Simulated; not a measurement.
System: rocksalt MgO, space group Fm-3m (No. 225), 2 atoms in the primitive cell, relaxed with r2SCAN; unstrained, cubic a = 4.204 Å. All lengths are scaled by the strain listed; symmetry fixes the atoms. Points keep the names and reduced coordinates of the unstrained primitive cell. r2SCAN, built-in PAW set, no spin polarisation, no spin-orbit coupling, 10×10×10 k mesh, 500 eV cutoff, fixed occupations.

At 0 % the lowest conduction levels at the points plotted lie 5.68 eV (Γ) and 8.86 eV (L) above the valence top at Γ.

> How does each level move from −0.97 % to +4.69 %?

Γ falls by 1.59 eV and L falls by 1.08 eV. Straight lines through the points have slopes of −281 at Γ and −192 at L (meV for each 1 % of strain). The lowest is the one at Γ, over the whole range, so among these points the gap stays direct.

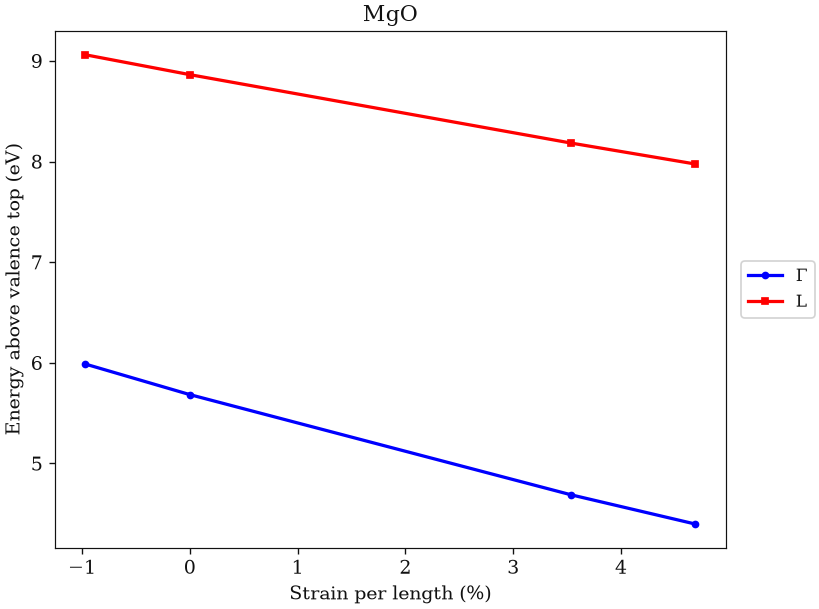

Lowest conduction level at each named k point, counted from the valence-band top at Γ. The names follow the standardised cell of this lattice; in reduced coordinates of the cell that was run, L is (0.5, 0.5, 0.5).

```csv
strain,Γ (eV),L (eV)
−0.97 %,5.99,9.06
0 %,5.68,8.86
+3.54 %,4.69,8.18
+4.69 %,4.40,7.98
```

The PAW data sets were made with another functional. LDA, GGA and most meta-GGA functionals understate gaps.

Time and hardware: 4 timed runs behind this (r2SCAN single point; inputs of 2 atoms) took 0.86 to 1.3 s of wall time each, on 4 threads of Arm Neoverse V1 or Intel Xeon at 2.7 GHz. Launch command: `dft run input.yaml --threads 4 --pin off --max-ram 5529MiB --backend cpu --events-out ev --progress --plain --runs-dir out`. The hosts were shared with other jobs. The program was a development build.
